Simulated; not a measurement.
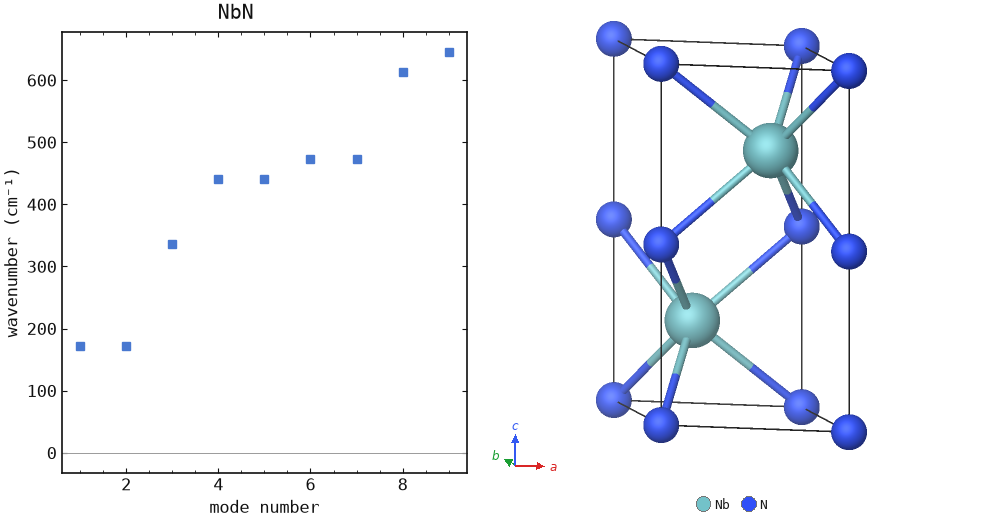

The plot gives the computed zone-centre optical phonon frequencies (the three acoustic modes are left out) for NbN, space group P6_3/mmc (No. 194). The conventional cell is drawn beside the plot.

The given structure:
```
CELL_PARAMETERS angstrom
2.97555 0.00000 0.00000
-1.48778 2.57691 0.00000
0.00000 0.00000 5.54844
ATOMIC_POSITIONS crystal
Nb 0.33333 0.66667 0.25000
Nb 0.66667 0.33333 0.75000
N 0.00000 0.00000 0.00000
N 0.00000 0.00000 0.50000
```

Method: harmonic phonon frequencies at the zone centre with atoms at rest in the given cell, without the long-range term of polar modes, the three translations left out, imaginary frequencies are negative; plane waves with PAW datasets, Γ-centred k mesh. Level: PBE, no spin polarisation.

wave cutoff 420 eV; k mesh 18×18×8; occupations Fermi–Dirac; smearing width 0.15 eV; pressure 3 GPa; phonon method linear response.

This calculation gives: highest mode 645.3 cm⁻¹ and lowest optical mode 171.4 cm⁻¹.

Now the cell is compressed by 1.5 % in volume, to 10.48 Å³/atom, with shape and atoms relaxed (pressure 8 GPa against 3). How do these quantities change?

The highest mode rises from 645.3 to 661.1 cm⁻¹ (+2.4 %) and the lowest optical mode rises from 171.4 to 177.5 cm⁻¹ (+3.6 %). The shift of the highest mode amounts to a Grüneisen parameter of 1.64.

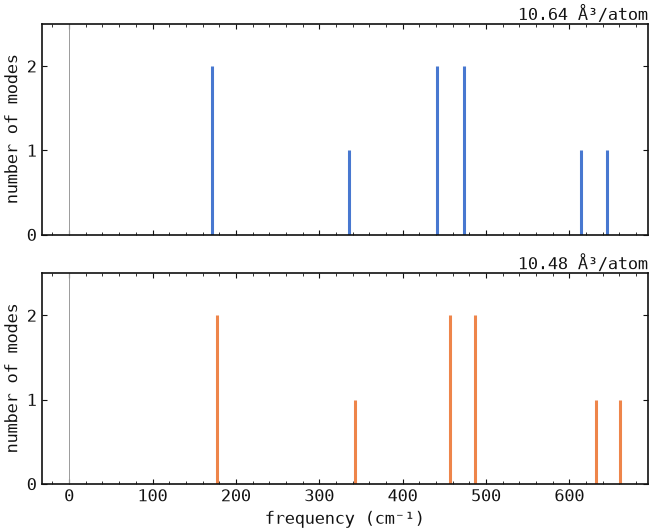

The two results together.

For both, limits of the calculation: metal sensitive to the k mesh.

Run times: of two timed runs behind this (PBE phonon), the shorter needed 3.2 min of wall time and the longer 3.3 min, on one thread of Intel Xeon Platinum 8488C (Sapphire Rapids). Launch command: `dft run input.yaml --threads 1 --pin off --max-ram 3072MiB --backend cpu --events-out ev --progress --plain --runs-dir out`. The hosts were shared with other jobs. The program was a development build.
